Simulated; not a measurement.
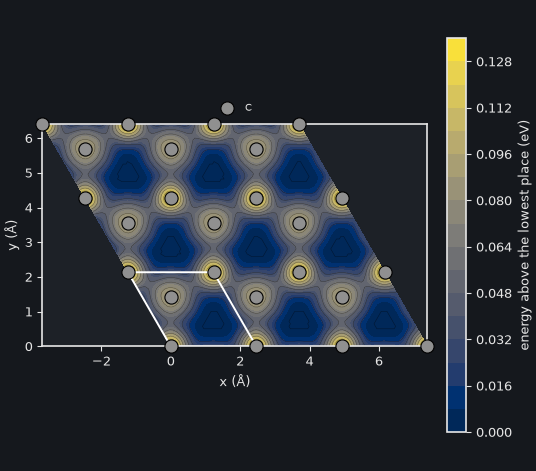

Computed with an electronic-structure code: energy and height of an adatom over a grid of places on the top face of the given rigid slab, only its height relaxed, places count in fractions of the surface's own cell from its highest atom, energies count from the lowest place, plane waves with PAW datasets, Γ-centred k mesh. Level: PBE with D3(BJ), collinear spin.

- wave cutoff: 420 eV
- k mesh: 6×6×1
- occupations: Gaussian
- smearing width: 0.05 eV
- boundary: dipole corrected
- surface cell: (2, 2)

Starting cell:
```yaml
crystal:
  lattice:
    - [4.93010, 0.00000, 0.00000]
    - [-2.46505, 4.26959, 0.00000]
    - [0.00000, 0.00000, 23.69871]
  atoms:
    - { symbol: C, position: [0.83333, 0.66667, 0.35867] }
    - { symbol: C, position: [0.83333, 0.16667, 0.35867] }
    - { symbol: C, position: [0.33333, 0.66667, 0.35867] }
    - { symbol: C, position: [0.33333, 0.16667, 0.35867] }
    - { symbol: C, position: [0.66667, 0.33333, 0.35874] }
    - { symbol: C, position: [0.66667, 0.83333, 0.35874] }
    - { symbol: C, position: [0.16667, 0.33333, 0.35874] }
    - { symbol: C, position: [0.16667, 0.83333, 0.35874] }
    - { symbol: C, position: [0.16667, 0.83333, 0.49997] }
    - { symbol: C, position: [0.16667, 0.33333, 0.49997] }
    - { symbol: C, position: [0.66667, 0.83333, 0.49997] }
    - { symbol: C, position: [0.66667, 0.33333, 0.49997] }
    - { symbol: C, position: [0.00000, 0.50000, 0.50003] }
    - { symbol: C, position: [0.00000, 0.00000, 0.50003] }
    - { symbol: C, position: [0.50000, 0.50000, 0.50003] }
    - { symbol: C, position: [0.50000, 0.00000, 0.50003] }
    - { symbol: C, position: [0.50000, 0.00000, 0.64126] }
    - { symbol: C, position: [0.50000, 0.50000, 0.64126] }
    - { symbol: C, position: [0.00000, 0.00000, 0.64126] }
    - { symbol: C, position: [0.00000, 0.50000, 0.64126] }
    - { symbol: C, position: [0.33333, 0.66667, 0.64133] }
    - { symbol: C, position: [0.33333, 0.16667, 0.64133] }
    - { symbol: C, position: [0.83333, 0.66667, 0.64133] }
    - { symbol: C, position: [0.83333, 0.16667, 0.64133] }
```

Figure. Energy of the adatom over the surface cell, seen from above for Ni on a slab of content C. The map is interpolated from a 4×4 grid and repeated; circles mark the atoms within 1 Å of the top, the white lines the surface cell, whose origin is the highest atom.

The lowest grid place is (0.5, 0.25) in fractions of the surface cell, with the adatom 1.67 Å high, and (0.75, 0.25) is as low within 0.02 eV, and (0.75, 0.5) is as low within 0.02 eV; the highest is (0, 0), 0.14 eV above it, at a height of 1.87 Å. The adsorption energy at the lowest place is −1.41 eV, counted from the clean slab and the free adsorbate.

Keep in mind: a crossing between the sampled k points may be missed; starting moments lost; xc potential rough in thin density.

Input of one of the runs behind the figure:
```
crystal:
  lattice:
    - [4.9300990165, 0.0, 0.0]
    - [-2.4650495082, 4.2695909914, 0.0]
    - [0.0, 0.0, 25.69871234]
  atoms:
    - { symbol: C, position: [0.8333333333, 0.6666666667, 0.3307558716] }
    - { symbol: C, position: [0.8333333333, 0.1666666667, 0.3307558716] }
    - { symbol: C, position: [0.3333333333, 0.6666666667, 0.3307558716] }
    - { symbol: C, position: [0.3333333333, 0.1666666667, 0.3307558716] }
    - { symbol: C, position: [0.6666666667, 0.3333333333, 0.330818521] }
    - { symbol: C, position: [0.6666666667, 0.8333333333, 0.330818521] }
    - { symbol: C, position: [0.1666666667, 0.3333333333, 0.330818521] }
    - { symbol: C, position: [0.1666666667, 0.8333333333, 0.330818521] }
    - { symbol: C, position: [0.1666666667, 0.8333333333, 0.4610562199] }
    - { symbol: C, position: [0.1666666667, 0.3333333333, 0.4610562199] }
    - { symbol: C, position: [0.6666666667, 0.8333333333, 0.4610562199] }
    - { symbol: C, position: [0.6666666667, 0.3333333333, 0.4610562199] }
    - { symbol: C, position: [0.0, 0.5, 0.4611188691] }
    - { symbol: C, position: [0.0, 0.0, 0.4611188691] }
    - { symbol: C, position: [0.5, 0.5, 0.4611188691] }
    - { symbol: C, position: [0.5, 0.0, 0.4611188691] }
    - { symbol: C, position: [0.5, 0.0, 0.5913565681] }
    - { symbol: C, position: [0.5, 0.5, 0.5913565681] }
    - { symbol: C, position: [0.0, 0.0, 0.5913565681] }
    - { symbol: C, position: [0.0, 0.5, 0.5913565681] }
    - { symbol: C, position: [0.3333333333, 0.6666666667, 0.5914192174] }
    - { symbol: C, position: [0.3333333333, 0.1666666667, 0.5914192174] }
    - { symbol: C, position: [0.8333333333, 0.6666666667, 0.5914192174] }
    - { symbol: C, position: [0.8333333333, 0.1666666667, 0.5914192174] }
    - { symbol: Ni, position: [0.3333333333, 0.9166666667, 0.6645746337], spin: 2.0 }
basis:
  ecutwfc: 420
kpoints:
  mp_grid: { grid: [6, 6, 1] }
hamiltonian:
  xc: pbe
  dispersion: d3bj
scf:
  occupations: { method: gaussian, width: 0.05 }
output:
  forces: true
  eigenvalues: true
  populations: true
magnetization:
  spin_polarized: true
relax:
  adjacent_minimum: "off"
  f_tol: 0.02
  max_steps: 25
  constraints:
    - { sites: [0, 1, 2, 3, 4, 5, 6, 7, 8, 9, 10, 11, 12, 13, 14, 15, 16, 17, 18, 19, 20, 21, 22, 23] }
    - { site: 24, fix: xy }
efield:
  axis: 3
  dipole_correction: true
  ramp_width: 0.04
```

Run as:
```bash
dft run input.yaml --threads 4 --pin off --max-ram 10240MiB --backend cpu --events-out ev --progress --plain --runs-dir out
```

Cost: 6 timed runs behind this (PBE+D3(BJ) relaxation; inputs of 24 to 25 atoms) took 42 s to 7.2 min of wall time each (median 4.8 min), on 4 threads of AMD EPYC (Zen 3) or Arm Neoverse V2. The hosts were shared, and the program was a development build.
